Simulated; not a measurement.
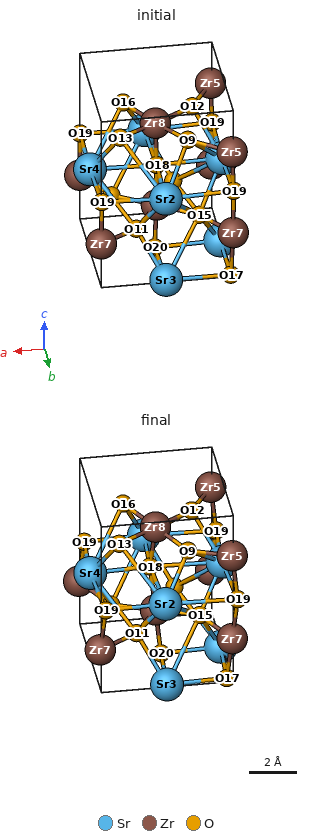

The structure of crystalline SrZrO3 (set up in P1) before (top) and after (bottom) a relaxation, at one scale.

Style: ball-and-stick. Shown: the cell of the calculation (origin shifted), from a free direction.

These are results of an electronic-structure code, DFT PBEsol, scalar-relativistic, plane waves, PAW, not measurements. Settings: plane-wave cutoff 420 eV; k-point mesh 2 × 2 × 2; occupations gaussian; smearing width 0.02 eV; mesh shifted by (0.5, 0.5, 0.5); no spin polarisation; atoms relaxed in a fixed cell; force threshold 0.03 eV/Å; at most 25 steps.

What changed between the two?

Answer. The atom that moves furthest is an O atom (0.34 Å roughly along [1 −1 0]). Largest moves by element: O 0.34 Å, Sr 0.08 Å, Zr 0.08 Å. The cell stays as it was. Among the contacts that change: O–Sr 2.508 → 2.813 Å, O–Sr 2.844 → 3.118 Å, O–Sr 2.893 → 2.628 Å, O–Sr 2.868 → 3.118 Å. Among the angles between lasting bonds that change: Zr–O–Zr 177.6° → 164.4°, Sr–O–Zr 102.8° → 90.8°, Zr–O–Zr 175.0° → 164.4°. The space group (tolerance 0.01 Å) goes from P1 (No. 1) to C2/m (No. 12). After 4 geometry steps the energy has fallen by 0.671 eV per cell of the calculation. The largest force component goes from 3 to 0.0047 eV/Å. Cost: 13 s on 8 threads of Arm Neoverse V2, on a shared host, peak memory 0.83 GiB.
